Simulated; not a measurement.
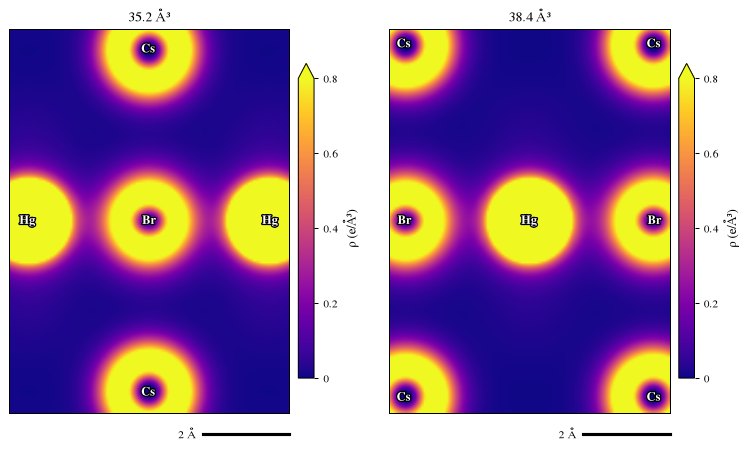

CsHgBr$_{3}$. The valence electron density of cells scaled evenly to different volumes (given per atom above each panel), on the (011) plane of each (indices in the axes of the cell below), at one length scale and on one colour scale.

Method: DFT r2SCAN, scalar-relativistic, plane waves, PAW.

The largest cell:

```cif
data_structure
_symmetry_space_group_name_H-M 'P 1'
_symmetry_Int_Tables_number 1
_cell_length_a 5.7700
_cell_length_b 5.7700
_cell_length_c 5.7700
_cell_angle_alpha 90.000
_cell_angle_beta 90.000
_cell_angle_gamma 90.000
_cell_volume 192.10
loop_
_atom_site_label
_atom_site_type_symbol
_atom_site_fract_x
_atom_site_fract_y
_atom_site_fract_z
_atom_site_occupancy
Cs1 Cs 0.00000 0.00000 0.00000 1
Hg1 Hg 0.50000 0.50000 0.50000 1
Br1 Br 0.00000 0.50000 0.50000 1
Br2 Br 0.50000 0.00000 0.50000 1
Br3 Br 0.50000 0.50000 0.00000 1
```

| volume (Å³/atom) | Hg–Br contact in the plane (Å) | ρ at its midpoint (e/Å³) | pressure (GPa) | 
| --- | --- | --- | --- |
| 35.16 | 2.801 | 0.291 | 0.0 | 
| 37.27 | 2.856 | ? | ? | 
| 38.42 | 2.885 | 0.248 | −2.0 | 

**What values belong in the row with question marks?**

Over the known rows ln ρ falls by 1.90 per Å of Hg–Br distance (the line through the two), which gives 0.262 e/Å³ at 2.856 Å; the calculation gives 0.262 e/Å³. For the pressure, a straight line in volume between the neighbouring rows gives −1.3 GPa; the calculation gives −1.4.

Wall times with 5 atoms in the input: r2SCAN single point (2 runs), 23 s each; r2SCAN cell relaxation, 44 s. They ran on one thread of Arm Neoverse V1. Launch command: `dft run input.yaml --threads 1 --pin off --max-ram 2560MiB --backend cpu --events-out ev --progress --plain --runs-dir out`. Each time covers all that its run computed. The hosts were shared, so the times are rough. The program was a development build.
